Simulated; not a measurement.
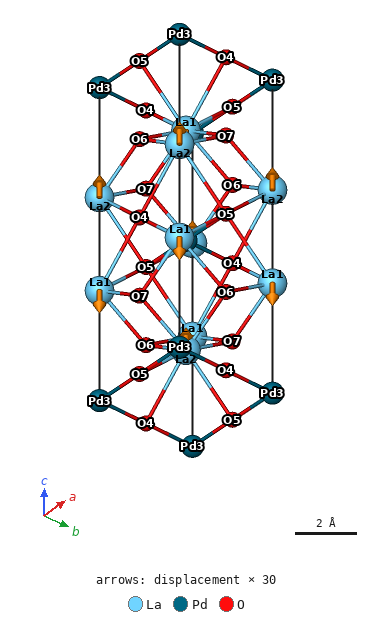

This is a relaxation of crystalline La2PdO4 (set up in I4/mmm) (coarse preliminary run). The starting structure is drawn; orange arrows show the displacements (the part carried along by the change of the cell is left out), magnified 30 times.

Style: ball-and-stick. Shown: the conventional cell (2 times the calculation's cell), from a free direction. Lengths and directions refer to the drawn axes.

Method: DFT PBE, scalar-relativistic, plane waves, PAW. (plane-wave cutoff 420 eV; k-point mesh 8 × 8 × 8; occupations gaussian; smearing width 0.1 eV; collinear spin; cell and atoms relaxed; force threshold 0.05 eV/Å; at most 80 steps)

**Atoms of which element are displaced furthest, and by how much?**

Lanthanum: up to 0.031 Å, against 0.000 Å for oxygen.

**What did the optimiser do to the structure, and how much energy did it gain?**

The energy falls by 22.5 meV per cell of the calculation in 2 accepted moves (4 points after the start). Largest force component: 0.63 eV/Å at the start, 0.016 eV/Å at the end. The pressure goes from 0.74 to 0.19 GPa. The line search rejected the trial step at point 1 of the run. The SCF was repeated once at an unchanged geometry on a basis and grid sized afresh for the cell, which shifted the energy by 2.7 meV per cell of the calculation at most. The largest moves relative to the cell, 0.031 Å, are those of La1 and La2. La1 goes along −c. O and Pd stay in place. Cell: a = b 4.068 → 4.085 Å (+0.4 %), c 12.662 → 12.668 Å (0.0 %). Volume +0.8 %. Some distances before and after: La1–O4 2.774 → 2.802 Å, La1–Pd3 3.440 → 3.468 Å, La1–O6 2.403 → 2.394 Å, Pd3–O4 2.034 → 2.042 Å. The space group stays I4/mmm (No. 139). The program noted that the starting moments weren't kept. The run took 69 s on 8 threads of Arm Neoverse N1, on a shared host, peak memory 0.86 GiB.
